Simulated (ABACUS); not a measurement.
## Energy of TmS along an even scaling of the cell

System: TmS (Fm-3m, 2 atoms in the cell).
Method: Kohn-Sham DFT of a periodic cell, PBE, PseudoDojo NC SR 0.4.1 PBE standard, lanthanides 3+ (f in core), spin-polarised (ABACUS 3.10.1).

The 7 runs differ only in the geometry, by an even scaling of the cell at fixed fractional positions. The structure derives from a Materials Project entry.

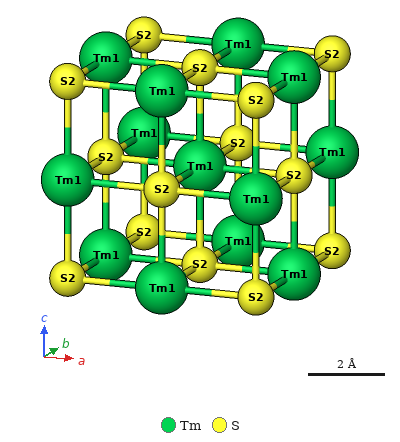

Figure 1. The structure of run 4 (ball-and-stick view of the cell 4 times as large as that of the calculation, set on its symmetry axes, seen slightly off an axis; atoms are numbered from 1 in the order of the input).

## Input of run 4
```
INPUT_PARAMETERS
suffix              TmS
calculation         scf
basis_type          pw
pseudo_dir          ./
symmetry            1
dft_functional      pbe
ecutwfc             57
pseudo_rcut         10
nspin               2
nbands              13
ks_solver           dav
smearing_method     fd
smearing_sigma      0.00367493
scf_thr             1e-08
scf_nmax            100
mixing_type         broyden
mixing_beta         0.4
cal_force           1
cal_stress          1
kpar                4
```

## File STRU of run 4
```
ATOMIC_SPECIES
Tm 168.9342 Tm.upf
S 32.0600 S.upf

LATTICE_CONSTANT
1.8897261246

LATTICE_VECTORS
0.0000000000 2.7033773361 2.7033773361
2.7033773361 0.0000000000 2.7033773361
2.7033773361 2.7033773361 0.0000000000

ATOMIC_POSITIONS
Direct

Tm
0.0
1
0.5000000000 0.5000000000 0.5000000000 1 1 1 mag 0

S
0.0
1
0.0000000000 0.0000000000 0.0000000000 1 1 1 mag 0
```

## File KPT of run 4
```
K_POINTS
0
Gamma
9 9 9 0 0 0
```

Command:
```bash
OMP_NUM_THREADS=1 mpirun -np 4 abacus > log
```

Run 6 differs from it as follows:
```diff
-0.0000000000 2.7033773361 2.7033773361
-2.7033773361 0.0000000000 2.7033773361
-2.7033773361 2.7033773361 0.0000000000
+0.0000000000 2.7389521701 2.7389521701
+2.7389521701 0.0000000000 2.7389521701
+2.7389521701 2.7389521701 0.0000000000
```

## Results, with one run withheld

| run | volume per atom (Å³) | free energy per atom, from the lowest run given (meV) | pressure (GPa) |
| --- | --- | --- | --- |
| 1 | 18.572 | 30.29 | 7.95 |
| 2 | 18.967 | 14.02 | 5.22 |
| 3 | 19.362 | 4.13 | 2.76 |
| 4 | 19.757 | 0.00 | 0.55 |
| 5 | 20.152 | 1.04 | −1.43 |
| 6 | 20.547 | ? | ? |
| 7 | 20.942 | 16.60 | −4.83 |

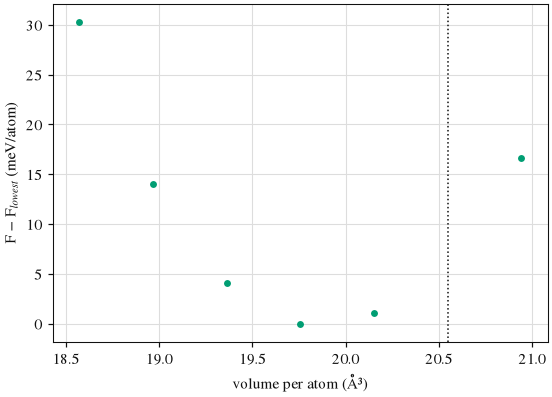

Figure 2. Free energy per atom of the runs given; the dotted line marks run 6.

Estimate the energy of run 6 from the others.

A cubic polynomial in V^(−2/3) (the Birch–Murnaghan form), fitted to the 6 runs given, misses them by under 0.01 meV per atom. With x = V^(−2/3) − 0.13756 Å⁻², it reads F = 0.99161 + 1920.9 x + 7.7103e+05 x² + 8.9112e+05 x³ (meV per atom). At run 6 it gives 6.73 meV per atom, and the run itself gives 6.73. The slope of the fit gives a pressure −dF/dV of −3.19 GPa there, and the run prints −3.22 GPa. The fit has its minimum at 19.870 Å³ per atom, where V d²F/dV² gives 102 GPa: the bulk modulus at this level, since symmetry fixes the shape and the positions.

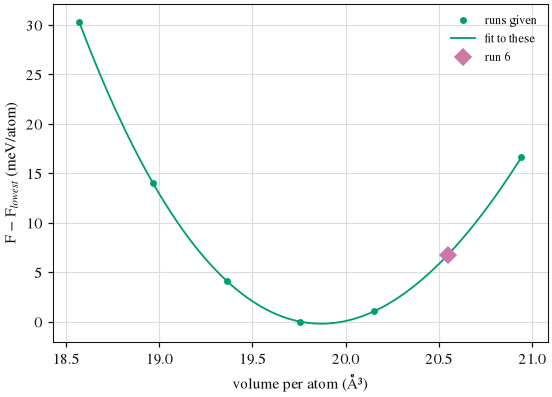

Figure 3. The fit and the withheld run.

## Some lines of the output (run 6)
```
[...]
 E_Fermi        0.9223138147         12.5487232242
 E_Fermi        0.9223813430         12.5496419937
 E_Fermi        0.9220393904         12.5449894895
 E_Fermi        0.9224372430         12.5504025528
 E_Fermi        0.9232755879         12.5618088194
 E_Fermi        0.9235394930         12.5653994332
 E_Fermi        0.9236117007         12.5663818694
 E_Fermi        0.9236659150         12.5671194918
 E_KS(sigma->0) -114.0746491703      -1552.0652260666
 E_Fermi        0.9236735080         12.5672228009
 final etot is -1552.0691947 eV
 EFERMI = 12.567222801 eV
 TOTAL-PRESSURE: -32.205707 KBAR
 !FINAL_ETOT_IS -1552.0691946975227893 eV
```

Notes: Points of doubt noted for this run: f electrons in core.

Run times: 7 timed runs behind this (PBE equation of state; inputs of 2 atoms) took 4.7 to 4.8 s of wall time each (median 4.8 s), on 4 MPI ranks of AMD EPYC 9R45 (Zen 5). The hosts were shared with other jobs.
